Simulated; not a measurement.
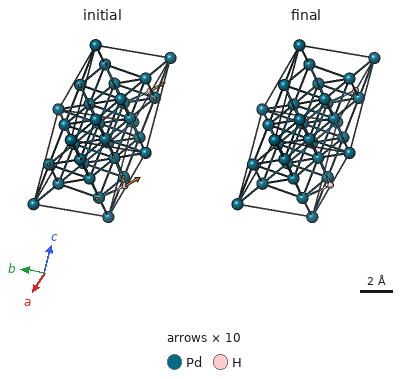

The structure of a defect cell of composition HPd16 before (left) and after (right) a relaxation, at one scale. The orange arrows give the displacements, 10 times their true length.

A ball-and-stick model of the cell of the calculation, seen from a free direction.

Case: H interstitial, charge +0, atoms relaxed.

The calculation used DFT PBEsol, scalar-relativistic, plane waves, PAW. Set-up: plane-wave cutoff 420 eV; k-point mesh 4 × 4 × 4; occupations gaussian; smearing width 0.1 eV; mesh shifted by (0.5, 0.5, 0.5); no spin polarisation; atoms relaxed in a fixed cell; force threshold 0.02 eV/Å; at most 60 steps.

Question: What changed between the two?

Answer: The H atom moves most: 0.12 Å along [−2 −3 1]. Largest moves by element: H 0.12 Å, Pd 0.03 Å. The cell doesn't change. Near-neighbour distances that change, for instance: H–Pd 1.803 → 1.948 Å, H–Pd 2.073 → 1.975 Å, H–Pd 1.905 → 1.959 Å, Pd–Pd 2.740 → 2.775 Å. Among the angles between lasting bonds that change: Pd–H–Pd 171.7° → 179.1°, Pd–H–Pd 95.3° → 90.5°, Pd–H–Pd 85.1° → 89.5°. Over 3 accepted moves (4 points after the start) the energy falls by 45.6 meV per cell of the calculation. The largest force component goes from 0.67 to 0.0091 eV/Å. 1 step only repeated the SCF at the same geometry.

Limits of the set-up: the periodic images lie only 6.7 Å apart, so the values are limited by the cell's size.

Run time: the PBEsol relaxation behind this (17 atoms in its input) took 83 s on 4 threads of Intel Xeon 6975P-C (Granite Rapids), with a peak memory of 1.7 GiB. Command: `dft run input.yaml --threads 4 --pin off --max-ram 10240MiB --backend cpu --events-out ev --progress --plain --runs-dir out`. The host was shared with other jobs. The program was a development build.
